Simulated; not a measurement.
## Cd₂₇Te₂₆F: geometry relaxation (part 4 of 4)

Continued. System: Cd₂₇Te₂₆F (defect cell, 54 atoms in the cell). Method: DFT PBE, scalar-relativistic, plane waves, PAW; cutoff 420 eV, 3×3×1 k-mesh, Gaussian smearing of 0.05 eV, collinear spins. The structure derives from a Materials Project entry. The run did not end well.

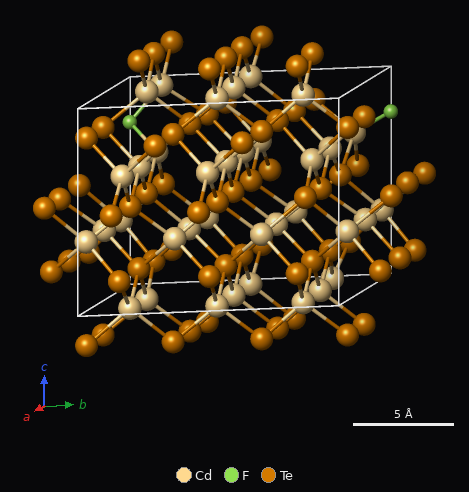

The geometry at step 6 of the log (ball-and-stick view of the cell of the calculation, seen slightly off an axis; bonded neighbours outside the cell are drawn too).

Trajectory as extended XYZ, continued
```
54
Lattice="13.8721 0.0000 0.0000 -6.9360 12.0136 0.0000 0.0000 0.0000 10.5001" Properties=species:S:1:pos:R:3:forces:R:3 step=4 energy=-405174.70183
Cd    2.3456   -0.0029    3.5031    0.0179   0.0169   0.0071
Cd   -0.0002    3.9481    3.5087    0.0106  -0.0061   0.0047
Cd   -2.2721    8.0518    3.5482    0.0037  -0.0094   0.0235
Cd    6.9248    0.0079    3.5214   -0.0057   0.0162   0.0086
Cd    4.6593    3.9438    3.4682   -0.0002   0.0014  -0.0096
Cd    2.3427    7.9514    3.5007   -0.0032   0.0005   0.0021
Cd   11.6315    0.0024    3.5046    0.0046   0.0006   0.0055
Cd    9.2655    4.0627    3.4963   -0.0094  -0.0036  -0.0001
Cd    6.9330    8.0665    3.4958   -0.0042  -0.0083   0.0122
Cd   -1.2638    2.0281    6.9976    0.0149  -0.0043   0.0028
Cd   -3.4869    6.0088    6.9896   -0.0049  -0.0035   0.0087
Cd   -5.6338   10.2861    7.2384   -0.0344  -0.0225  -0.0368
Cd    3.2763    1.8914    7.1788   -0.0011   0.0427  -0.0441
Cd    1.1641    6.0231    6.9913    0.0039  -0.0087   0.0089
Cd   -1.0779   10.0251    6.9996   -0.0144   0.0243  -0.0076
Cd    8.0346    2.0478    6.9461    0.0125   0.0024   0.0062
Cd    5.7748    6.0341    7.0243   -0.0026   0.0010  -0.0078
Cd    3.5076   10.0009    6.9441   -0.0044  -0.0038   0.0000
Cd    1.2859    1.8335   -0.2170   -0.0202   0.0342   0.0329
Cd   -1.1597    5.9662   -0.0054    0.0097  -0.0044   0.0161
Cd   -3.5935    9.9710   -0.0834    0.0768  -0.1680   0.1396
Cd    5.8582    1.9889   -0.0111   -0.0129  -0.0088  -0.0002
Cd    3.4579    5.9818    0.0068    0.0062  -0.0053  -0.0087
Cd    1.1229    9.9579    0.0546    0.0192   0.0004  -0.0167
Cd   10.4278    2.0118    0.0566   -0.0010   0.0043  -0.0038
Cd    8.0879    6.0017    0.0030   -0.0127   0.0164  -0.0157
Cd    5.6804    9.9777   -0.0107    0.0006  -0.0141  -0.0219
F     2.1567    0.1203    8.5649   -0.0215   0.0923  -0.0146
Te    0.0307    3.9500    8.7175    0.0073  -0.0067   0.0002
Te   -2.2982    8.0308    8.7193   -0.0144   0.0417  -0.0007
Te    7.0006   -0.0086    8.7529   -0.0280  -0.0080   0.0040
Te    4.6024    3.9472    8.7640   -0.0040  -0.0119   0.0080
Te    2.3342    8.0076    8.7496    0.0023   0.0149   0.0024
Te   11.5189    0.0022    8.7514    0.0196   0.0016   0.0003
Te    9.2463    4.0004    8.7534    0.0012  -0.0191   0.0011
Te    6.9938    8.0869    8.7570    0.0112  -0.0057   0.0253
Te   -1.0449    1.9332    1.6949   -0.0091  -0.0090  -0.0097
Te   -3.4653    6.0635    1.7529    0.0103   0.0054  -0.0132
Te   -5.8163   10.1190    1.6828    0.0220   0.0331  -0.0543
Te    3.4772    1.8968    1.6471   -0.0022  -0.0201  -0.0195
Te    1.1547    5.9668    1.7544   -0.0159  -0.0034  -0.0068
Te   -1.2285   10.0591    1.7472   -0.0381   0.0085  -0.0312
Te    8.1015    2.0210    1.7905   -0.0028  -0.0065   0.0009
Te    5.7795    6.0164    1.7521   -0.0010  -0.0017   0.0051
Te    3.4563   10.0064    1.7961   -0.0021   0.0025  -0.0054
Te    1.1103    1.8942    5.3112    0.0082   0.0136  -0.0044
Te   -1.1557    5.9865    5.2577   -0.0106   0.0084  -0.0126
Te   -3.4593   10.1036    5.3477    0.0139  -0.0131   0.0113
Te    5.6496    1.9277    5.2987   -0.0019  -0.0156  -0.0017
Te    3.4795    5.9534    5.2463    0.0037   0.0041   0.0083
Te    1.1798    9.9872    5.2151    0.0092   0.0020   0.0048
Te   10.3710    2.0072    5.2059   -0.0057  -0.0018  -0.0004
Te    8.0806    6.0398    5.2493   -0.0031   0.0006   0.0002
Te    5.9124   10.0960    5.3109    0.0025   0.0034  -0.0031
54
Lattice="13.8721 0.0000 0.0000 -6.9360 12.0136 0.0000 0.0000 0.0000 10.5001" Properties=species:S:1:pos:R:3:forces:R:3 step=5 energy=-405174.74348
Cd    2.3564   -0.0049    3.5057    0.0210   0.0233   0.0091
Cd   -0.0193    3.9466    3.4866    0.0322   0.0154   0.0113
Cd   -2.2637    8.0473    3.5634    0.0047  -0.0459   0.0376
Cd    6.9222    0.0162    3.5380    0.0181   0.0246   0.0126
Cd    4.6668    3.9331    3.4672   -0.0149   0.0262  -0.0199
Cd    2.3444    7.9414    3.5014   -0.0016   0.0182   0.0038
Cd   11.6372    0.0062    3.5045   -0.0116   0.0047   0.0063
Cd    9.2575    4.0731    3.4913   -0.0134  -0.0256   0.0019
Cd    6.9151    8.0679    3.5139    0.0094  -0.0346   0.0020
Cd   -1.2763    2.0372    6.9926    0.0417  -0.0159  -0.0003
Cd   -3.4838    5.9921    6.9913   -0.0108  -0.0158   0.0090
Cd   -5.6394   10.3575    7.2645   -0.0680  -0.0925  -0.0947
Cd    3.2495    1.9186    7.1784    0.0291   0.1278  -0.1273
Cd    1.1686    6.0201    6.9923    0.0072  -0.0012   0.0067
Cd   -1.0695   10.0182    6.9945   -0.0371   0.0489  -0.0066
Cd    8.0266    2.0469    6.9372    0.0347  -0.0018   0.0360
Cd    5.7779    6.0378    7.0206   -0.0093   0.0018  -0.0068
Cd    3.5182    9.9946    6.9323   -0.0245   0.0058   0.0348
Cd    1.2830    1.8322   -0.2410   -0.0297   0.0779   0.0858
Cd   -1.1525    5.9549    0.0100    0.0124  -0.0093   0.0117
Cd   -3.5619    9.8274    0.0056    0.0778  -0.2090   0.1763
Cd    5.8667    1.9950   -0.0160   -0.0401  -0.0274   0.0020
Cd    3.4689    5.9815    0.0033    0.0025   0.0024  -0.0065
Cd    1.1343    9.9524    0.0620    0.0435   0.0061  -0.0543
Cd   10.4281    2.0147    0.0660   -0.0177  -0.0033  -0.0366
Cd    8.0847    6.0105   -0.0023   -0.0183   0.0030  -0.0165
Cd    5.6716    9.9626   -0.0187    0.0159  -0.0087  -0.0287
F     2.0745    0.2753    8.4751   -0.0219   0.0329   0.0579
Te    0.0196    3.9581    8.7126    0.0208  -0.0355   0.0087
Te   -2.2634    7.9982    8.7111   -0.0419   0.0907   0.0222
Te    7.0058   -0.0160    8.7550   -0.0376  -0.0133   0.0041
Te    4.6129    3.9553    8.7601   -0.0182  -0.0404   0.0012
Te    2.3436    8.0075    8.7475    0.0033   0.0159   0.0014
Te   11.5130    0.0031    8.7497    0.0263  -0.0020  -0.0029
Te    9.2382    3.9935    8.7566    0.0014  -0.0177   0.0012
Te    7.0005    8.0909    8.7472    0.0340   0.0357   0.0224
Te   -1.0503    1.9277    1.6860    0.0148  -0.0156  -0.0322
Te   -3.4673    6.0706    1.7503    0.0172   0.0214  -0.0188
Te   -5.8232   10.1036    1.7000    0.0536   0.0599  -0.1071
Te    3.4752    1.8976    1.6424   -0.0114  -0.0413  -0.0561
Te    1.1648    5.9628    1.7504   -0.0232  -0.0136  -0.0027
Te   -1.1902   10.0390    1.7793   -0.0911   0.0042  -0.0618
Te    8.0978    2.0215    1.7944   -0.0001  -0.0095   0.0068
Te    5.7824    6.0148    1.7596    0.0020  -0.0003   0.0041
Te    3.4651   10.0005    1.8024   -0.0053   0.0042  -0.0048
Te    1.0964    1.9138    5.2820    0.0254  -0.0087   0.0259
Te   -1.1536    5.9767    5.2558   -0.0152   0.0132  -0.0120
Te   -3.4659   10.0883    5.3519    0.0019   0.0278   0.0589
Te    5.6423    1.9265    5.3036   -0.0303  -0.0214   0.0192
Te    3.4817    5.9486    5.2467    0.0095  -0.0054   0.0043
Te    1.1865    9.9831    5.2136    0.0135   0.0049   0.0001
Te   10.3645    2.0129    5.1983   -0.0107  -0.0036  -0.0054
Te    8.0836    6.0393    5.2535   -0.0056   0.0115  -0.0052
Te    5.9146   10.1080    5.3115    0.0354   0.0115   0.0233
54
Lattice="13.8721 0.0000 0.0000 -6.9360 12.0136 0.0000 0.0000 0.0000 10.5001" Properties=species:S:1:pos:R:3:forces:R:3 step=6 energy=-405174.80588
Cd    2.3690   -0.0045    3.5070    0.0250   0.0038   0.0044
Cd   -0.0243    3.9507    3.4717    0.0313   0.0229   0.0028
Cd   -2.2614    8.0379    3.5860    0.0148  -0.0378   0.0418
Cd    6.9284    0.0232    3.5491    0.0255   0.0155   0.0063
Cd    4.6644    3.9300    3.4590   -0.0156   0.0230  -0.0220
Cd    2.3458    7.9420    3.5023   -0.0024   0.0222   0.0036
Cd   11.6343    0.0099    3.5046   -0.0200   0.0042   0.0055
Cd    9.2501    4.0752    3.4848   -0.0181  -0.0261   0.0047
Cd    6.9111    8.0677    3.5196    0.0194  -0.0175  -0.0093
Cd   -1.2710    2.0372    6.9849    0.0397  -0.0168   0.0023
Cd   -3.4843    5.9782    6.9944   -0.0096  -0.0144   0.0096
Cd   -5.6623   10.3787    7.2572   -0.0415  -0.0239  -0.0607
Cd    3.2418    1.9861    7.1386   -0.0225   0.0715  -0.0727
Cd    1.1743    6.0164    6.9938    0.0056   0.0043   0.0033
Cd   -1.0744   10.0275    6.9904   -0.0378   0.0517  -0.0037
Cd    8.0281    2.0411    6.9409    0.0301  -0.0069   0.0347
Cd    5.7795    6.0438    7.0182   -0.0061   0.0041  -0.0052
Cd    3.5201    9.9957    6.9344   -0.0224   0.0138   0.0367
Cd    1.2705    1.8553   -0.2275   -0.0057   0.0368   0.0346
Cd   -1.1463    5.9465    0.0169    0.0092  -0.0081  -0.0065
Cd   -3.5317    9.6668    0.1114    0.0302  -0.1732   0.1423
Cd    5.8614    1.9900   -0.0198   -0.0392  -0.0349   0.0029
Cd    3.4764    5.9831    0.0012   -0.0004   0.0081  -0.0015
Cd    1.1486    9.9520    0.0548    0.0313   0.0097  -0.0493
Cd   10.4224    2.0099    0.0600   -0.0150  -0.0102  -0.0385
Cd    8.0811    6.0128   -0.0066   -0.0177  -0.0133  -0.0076
Cd    5.6713    9.9538   -0.0299    0.0122  -0.0058  -0.0244
F     2.0063    0.3759    8.4486   -0.0052  -0.0029   0.0277
Te    0.0164    3.9599    8.7099    0.0170  -0.0259   0.0077
Te   -2.2410    7.9797    8.7026   -0.0528   0.0878   0.0429
Te    7.0016   -0.0214    8.7575   -0.0247  -0.0096   0.0023
Te    4.6220    3.9629    8.7594   -0.0186  -0.0355  -0.0037
Te    2.3521    8.0066    8.7447    0.0032   0.0054  -0.0008
Te   11.5193    0.0041    8.7453    0.0142  -0.0014  -0.0059
Te    9.2318    3.9874    8.7595    0.0023  -0.0039   0.0008
Te    7.0124    8.0931    8.7431    0.0277   0.0415   0.0101
Te   -1.0612    1.9272    1.6799    0.0139  -0.0031  -0.0203
Te   -3.4672    6.0797    1.7467    0.0137   0.0194  -0.0221
Te   -5.8294   10.1049    1.7049    0.0818   0.0397  -0.0972
Te    3.4746    1.8921    1.6361   -0.0059  -0.0239  -0.0413
Te    1.1707    5.9629    1.7472   -0.0182  -0.0110   0.0032
Te   -1.1607   10.0170    1.8041   -0.0743  -0.0032  -0.0435
Te    8.0940    2.0185    1.7916    0.0020  -0.0045   0.0044
Te    5.7847    6.0153    1.7632    0.0020  -0.0011  -0.0039
Te    3.4721    9.9989    1.8011   -0.0013   0.0028  -0.0055
Te    1.0884    1.9263    5.2542    0.0317  -0.0208   0.0440
Te   -1.1529    5.9665    5.2596   -0.0120   0.0103  -0.0059
Te   -3.4731   10.0856    5.3618   -0.0056   0.0406   0.0474
Te    5.6445    1.9313    5.3028   -0.0225  -0.0085   0.0153
Te    3.4846    5.9463    5.2447    0.0049  -0.0046   0.0007
Te    1.1910    9.9844    5.2171    0.0113   0.0022  -0.0012
Te   10.3609    2.0168    5.1956   -0.0045  -0.0020  -0.0027
Te    8.0855    6.0406    5.2535   -0.0014   0.0059  -0.0101
Te    5.9105   10.1128    5.3090    0.0204   0.0037   0.0224
54
Lattice="13.8721 0.0000 0.0000 -6.9360 12.0136 0.0000 0.0000 0.0000 10.5001" Properties=species:S:1:pos:R:3:forces:R:3 step=7 energy=-405174.85657
Cd    2.3871   -0.0031    3.5048    0.0303  -0.0173  -0.0077
Cd   -0.0129    3.9539    3.4670    0.0189   0.0116  -0.0099
Cd   -2.2577    8.0278    3.6153    0.0277  -0.0069   0.0382
Cd    6.9367    0.0336    3.5592    0.0172   0.0109   0.0065
Cd    4.6573    3.9312    3.4478   -0.0071   0.0044  -0.0083
Cd    2.3443    7.9501    3.5031   -0.0009   0.0154   0.0019
Cd   11.6273    0.0158    3.5025   -0.0141   0.0047   0.0014
Cd    9.2418    4.0732    3.4772   -0.0225  -0.0168   0.0082
Cd    6.9190    8.0716    3.5148    0.0234   0.0199  -0.0159
Cd   -1.2567    2.0296    6.9810    0.0171  -0.0053  -0.0014
Cd   -3.4882    5.9709    6.9991   -0.0030  -0.0005   0.0116
Cd   -5.6889   10.4081    7.2426   -0.0292   0.0048  -0.0380
Cd    3.2254    2.0310    7.1132   -0.0109   0.0413  -0.0175
Cd    1.1801    6.0139    6.9956    0.0031   0.0056  -0.0022
Cd   -1.0896   10.0522    6.9883   -0.0296   0.0354  -0.0011
Cd    8.0337    2.0352    6.9486    0.0092  -0.0048   0.0076
Cd    5.7807    6.0502    7.0185   -0.0020   0.0084   0.0012
Cd    3.5140   10.0022    6.9434   -0.0105   0.0118   0.0118
Cd    1.2661    1.8624   -0.2254   -0.0070   0.0074   0.0096
Cd   -1.1416    5.9431    0.0126    0.0038  -0.0008  -0.0264
Cd   -3.5104    9.5069    0.2209   -0.0167  -0.1186   0.0829
Cd    5.8467    1.9749   -0.0226   -0.0272  -0.0238   0.0041
Cd    3.4794    5.9831   -0.0003    0.0011   0.0019   0.0015
Cd    1.1602    9.9548    0.0431    0.0057   0.0054  -0.0167
Cd   10.4189    2.0039    0.0495    0.0003  -0.0098  -0.0120
Cd    8.0750    6.0125   -0.0126   -0.0191  -0.0193  -0.0025
Cd    5.6755    9.9492   -0.0431    0.0055  -0.0168  -0.0126
F     1.9698    0.4214    8.4335   -0.0051  -0.0171   0.0123
Te    0.0222    3.9552    8.7089    0.0031   0.0020  -0.0071
Te   -2.2359    7.9798    8.6972   -0.0344   0.0306   0.0453
Te    6.9974   -0.0236    8.7600   -0.0061  -0.0048   0.0029
Te    4.6215    3.9607    8.7573   -0.0054   0.0007  -0.0004
Te    2.3582    8.0047    8.7433    0.0002  -0.0056  -0.0027
Te   11.5262    0.0047    8.7413    0.0045   0.0071  -0.0062
Te    9.2292    3.9842    8.7619   -0.0017   0.0100   0.0014
Te    7.0332    8.1050    8.7354    0.0038   0.0089   0.0006
Te   -1.0623    1.9301    1.6725   -0.0086  -0.0002   0.0066
Te   -3.4660    6.0913    1.7403    0.0100   0.0160  -0.0204
Te   -5.8284   10.1186    1.6981    0.0662  -0.0048  -0.0403
Te    3.4682    1.8879    1.6243    0.0181   0.0016   0.0029
Te    1.1711    5.9660    1.7449   -0.0068  -0.0017   0.0101
Te   -1.1410    9.9992    1.8264   -0.0226  -0.0081  -0.0076
Te    8.0896    2.0154    1.7832    0.0086   0.0021   0.0067
Te    5.7858    6.0188    1.7623    0.0039  -0.0013  -0.0129
Te    3.4785    9.9996    1.7947    0.0008   0.0036  -0.0041
Te    1.0894    1.9225    5.2415   -0.0070  -0.0060   0.0140
Te   -1.1532    5.9542    5.2684   -0.0058   0.0060   0.0039
Te   -3.4839   10.0949    5.3761    0.0028   0.0140   0.0019
Te    5.6402    1.9384    5.3079    0.0115   0.0005  -0.0107
Te    3.4867    5.9479    5.2417   -0.0005   0.0011  -0.0053
Te    1.1898    9.9885    5.2236    0.0130   0.0001  -0.0001
Te   10.3626    2.0225    5.1968   -0.0018   0.0005  -0.0042
Te    8.0867    6.0430    5.2495    0.0025  -0.0017  -0.0133
Te    5.9013   10.1138    5.3061   -0.0070  -0.0014   0.0113
54
Lattice="13.8721 0.0000 0.0000 -6.9360 12.0136 0.0000 0.0000 0.0000 10.5001" Properties=species:S:1:pos:R:3:forces:R:3 step=8 energy=-405174.88896
Cd    2.4137   -0.0071    3.4980    0.0273  -0.0196  -0.0124
Cd    0.0012    3.9575    3.4618    0.0117   0.0026  -0.0093
Cd   -2.2344    8.0148    3.6447    0.0385   0.0119   0.0330
Cd    6.9515    0.0420    3.5660    0.0091  -0.0004   0.0045
Cd    4.6587    3.9385    3.4415    0.0001  -0.0018   0.0015
Cd    2.3410    7.9651    3.5028    0.0028   0.0168   0.0002
Cd   11.6116    0.0202    3.5020   -0.0054   0.0022   0.0008
Cd    9.2289    4.0771    3.4677   -0.0263  -0.0081   0.0107
Cd    6.9294    8.0831    3.5094    0.0233   0.0375  -0.0184
Cd   -1.2490    2.0258    6.9737    0.0019  -0.0006  -0.0054
Cd   -3.4948    5.9704    7.0058    0.0017   0.0141   0.0175
Cd   -5.7170   10.4323    7.2186   -0.0144   0.0251  -0.0112
Cd    3.2139    2.0724    7.0953   -0.0142   0.0139   0.0123
Cd    1.1879    6.0149    6.9945    0.0025   0.0090  -0.0052
Cd   -1.1109   10.0779    6.9912   -0.0274   0.0172   0.0082
Cd    8.0386    2.0322    6.9520   -0.0029   0.0010  -0.0086
Cd    5.7800    6.0580    7.0127   -0.0016   0.0140   0.0069
Cd    3.5021   10.0121    6.9562   -0.0057   0.0090   0.0036
Cd    1.2608    1.8635   -0.2211   -0.0098  -0.0152  -0.0116
Cd   -1.1337    5.9376    0.0000    0.0055  -0.0001  -0.0387
Cd   -3.4999    9.3456    0.3261   -0.0483  -0.0706   0.0255
Cd    5.8330    1.9617   -0.0242   -0.0150  -0.0153   0.0014
Cd    3.4799    5.9842    0.0035   -0.0010  -0.0026   0.0032
Cd    1.1633    9.9547    0.0360   -0.0148  -0.0042   0.0081
Cd   10.4195    2.0006    0.0431    0.0067  -0.0080   0.0014
Cd    8.0677    6.0063   -0.0162   -0.0196  -0.0213  -0.0064
Cd    5.6802    9.9367   -0.0554    0.0074  -0.0189  -0.0037
F     1.9417    0.4380    8.4214   -0.0061  -0.0066  -0.0016
Te    0.0309    3.9508    8.7006    0.0002   0.0020   0.0065
Te   -2.2357    7.9788    8.6996   -0.0126   0.0012   0.0201
Te    6.9986   -0.0238    8.7629   -0.0050   0.0027  -0.0006
Te    4.6250    3.9668    8.7580   -0.0033   0.0026  -0.0110
Te    2.3612    8.0016    8.7451   -0.0029  -0.0062  -0.0026
Te   11.5354    0.0072    8.7402   -0.0019   0.0106  -0.0070
Te    9.2278    3.9831    8.7635   -0.0044   0.0078   0.0039
Te    7.0500    8.1092    8.7255   -0.0068  -0.0006  -0.0103
Te   -1.0676    1.9329    1.6758    0.0000   0.0040  -0.0012
Te   -3.4594    6.1048    1.7308    0.0066   0.0106  -0.0187
Te   -5.8224   10.1242    1.6936    0.0272  -0.0240  -0.0006
Te    3.4666    1.8950    1.6223    0.0138   0.0080   0.0107
Te    1.1683    5.9758    1.7463   -0.0024  -0.0069   0.0049
Te   -1.1268    9.9848    1.8483    0.0189  -0.0001   0.0073
Te    8.0880    2.0158    1.7753    0.0108   0.0055   0.0017
Te    5.7876    6.0276    1.7609    0.0046  -0.0042  -0.0082
Te    3.4828   10.0023    1.7838   -0.0014   0.0036   0.0019
Te    1.0886    1.9139    5.2280   -0.0062  -0.0028   0.0065
Te   -1.1537    5.9357    5.2831   -0.0015   0.0059  -0.0015
Te   -3.4923   10.0928    5.3784    0.0020   0.0006  -0.0047
Te    5.6438    1.9457    5.3048    0.0099   0.0097  -0.0028
Te    3.4871    5.9561    5.2333    0.0056  -0.0052  -0.0003
Te    1.1843    9.9915    5.2350    0.0155   0.0011  -0.0047
Te   10.3613    2.0338    5.1931    0.0049  -0.0043   0.0062
Te    8.0882    6.0491    5.2428    0.0049  -0.0032  -0.0124
Te    5.8782   10.1106    5.3028   -0.0026   0.0014   0.0105
```

What the run reported

| quantity | value |
| --- | --- |
| outcome | stopped at the time limit |
| wall time | 78 min (CPU time 10 h) |
| peak memory | 11 GiB |

The run was cut off by its time limit, so the output is incomplete. Notes on the run: some starting moments were not kept.

Hardware: 8 threads of Arm Neoverse N1. The host was shared with other jobs. The program was a development build.
